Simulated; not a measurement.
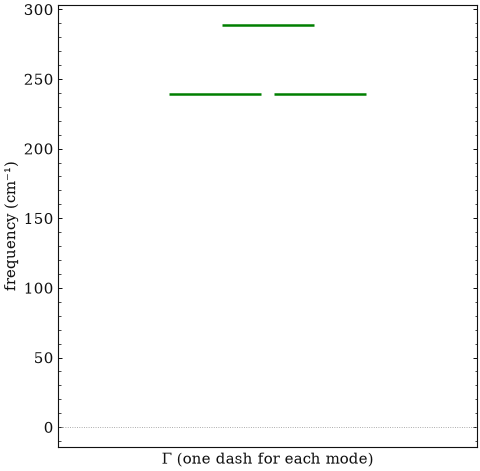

The picture above shows the zone-centre optical phonon frequencies (the three acoustic modes are left out).

Calculation: harmonic phonon frequencies at the zone centre with atoms at rest in the given cell, without the long-range term of polar modes, the three translations left out, imaginary frequencies are negative; plane waves with PAW datasets, Γ-centred k mesh. Level: LDA, no spin polarisation.

Q: For which of these solids was it computed?
A. B₂W, P6/mmm (No. 191), 8.5 Å³/atom
B. ZnNi, P4/mmm (No. 123), 10.8 Å³/atom
C. Sb₂Au, Fm-3m (No. 225), 25.3 Å³/atom

A: B, ZnNi: modes from 239.5 to 288.8 cm⁻¹. The others give: Sb₂Au, modes from 87.3 to 107.1 cm⁻¹; B₂W, modes from 234.3 to 874.6 cm⁻¹.

For B₂W, limits of the calculation: metal sensitive to the k mesh.

For Sb₂Au, limits of the calculation: metal sensitive to the k mesh.

For ZnNi, limits of the calculation: metal sensitive to the k mesh; no spin polarisation, a magnetic state may lie lower.

Time and hardware: 3 timed runs behind this (LDA phonon) took 90 s to 3.2 min of wall time each, on one thread of various Arm Neoverse processors. Launch command: `dft run input.yaml --threads 1 --pin off --max-ram 3072MiB --backend cpu --events-out ev --progress --plain --runs-dir out`. The hosts were shared, and the program was a development build.
